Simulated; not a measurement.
System: antifluorite-type Li₂Se, space group Fm-3m, 3 atoms in the primitive cell. The cell is scaled uniformly. Computed with an electronic-structure code: r2SCAN, all-electron LAPW, no spin polarisation, no spin-orbit coupling, 8×8×8 k mesh, Fermi-Dirac smearing of 0.05 eV.

At 18.05 Å³/atom the lowest conduction levels at the points plotted lie 3.49 eV (X), 4.06 eV (Γ), 4.64 eV (K) and 5.63 eV (W) above the valence top at Γ.

> How does each level move from 16.96 Å³/atom to 19.13 Å³/atom?

X rises by 0.08 eV, Γ falls by 0.55 eV, K falls by 0.06 eV and W falls by 0.16 eV. Straight lines against ln V have slopes of +0.7 eV at X, −4.6 eV at Γ, −0.5 eV at K and −1.4 eV at W. The lowest is the one at X, over the whole range, so among these points the gap stays indirect.

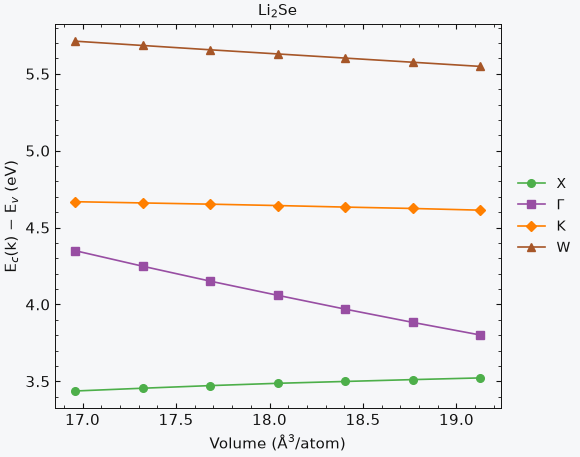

Lowest conduction level at each named k point, counted from the valence-band top at Γ.

```csv
volume,X (eV),Γ (eV),K (eV),W (eV),pressure (GPa)
16.96 Å³/atom,3.44,4.35,4.67,5.71,2.0
17.32 Å³/atom,3.46,4.25,4.66,5.68,1.2
17.68 Å³/atom,3.47,4.15,4.65,5.66,0.4
18.05 Å³/atom,3.49,4.06,4.64,5.63,−0.3
18.41 Å³/atom,3.50,3.97,4.63,5.60,−1.0
18.77 Å³/atom,3.51,3.88,4.62,5.58,−1.6
19.13 Å³/atom,3.52,3.80,4.61,5.55,−2.1
```

Spin-orbit coupling is left out, which matters for Se. LDA, GGA and most meta-GGA functionals understate gaps.

Time and hardware: 7 timed runs behind this (r2SCAN single point; inputs of 3 atoms) needed 2.7 to 2.9 s of wall time each (median 2.8 s), on 2 threads of Arm Neoverse V1. Launch command: `dft run input.yaml --threads 2 --pin off --max-ram 8192MiB --backend cpu --events-out ev --progress --plain --runs-dir out`. The hosts were shared with other jobs. The program was a development build.
